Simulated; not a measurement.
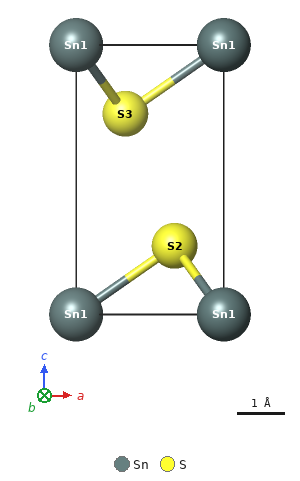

Energy scan for crystalline SnS2 (P-3m1), in which the cell is strained along z alone, with the atoms kept at their fractional coordinates. x, y and z are the Cartesian axes of the input. The picture shows the reference cell. The picture is a ball-and-stick view of the cell of the calculation, seen along the b axis.

Computed with DFT PBE+D3(BJ), scalar-relativistic, plane waves, PAW. (plane-wave cutoff 420 eV; k-point mesh 12 × 12 × 6; occupations gaussian; smearing width 0.05 eV; no spin polarisation). Energies (free energies at the smearing named) are counted from the relaxed crystal.

```xyz
3
Lattice="3.6697 0.0000 0.0000 -1.8349 3.1781 0.0000 0.0000 0.0000 5.7999" Properties=species:S:1:pos:R:3 pbc="T T T"
Sn    0.0000    0.0000    0.0000
S     1.8349    1.0594    1.4781
S     0.0000    2.1187    4.3218
```

Q: Give the energy at each point (the strain: −0.040, −0.030, −0.020, −0.010, 0.000, 0.010, 0.020, 0.030, 0.035, 0.040).

A:
```
strain  energy change (meV/atom)
−0.040                      14.1
−0.030                       7.9
−0.020                       3.5
−0.010                       0.9
 0.000                       0.0
 0.010                       0.8
 0.020                       3.3
 0.030                       7.3
 0.035                       9.9
 0.040                      13.0
```

The lowest computed point lies at the strain 0.00 (0.0 meV/atom). The curvature at zero strain, (1/V) d²E/dε², is about 120 GPa; it is C₃₃ with clamped ions. The distortion keeps the space group P-3m1. At the strain −0.04 the cell of the drawing goes c 5.800 → 5.568 Å.

The computed profile:

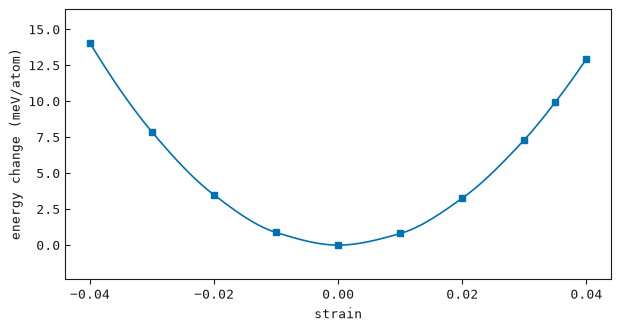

Cost: 10 of the runs behind this (PBE+D3(BJ) single point; inputs of 3 atoms) took 5.6 to 7.7 s of wall time each (median 6 s), on one thread of Intel Xeon Platinum 8259CL (Skylake/Cascade Lake). Launch command: `dft run input.yaml --threads 1 --pin off --max-ram 2560MiB --backend cpu --events-out ev --progress --plain --runs-dir out`. The hosts were shared, and the program was a development build.
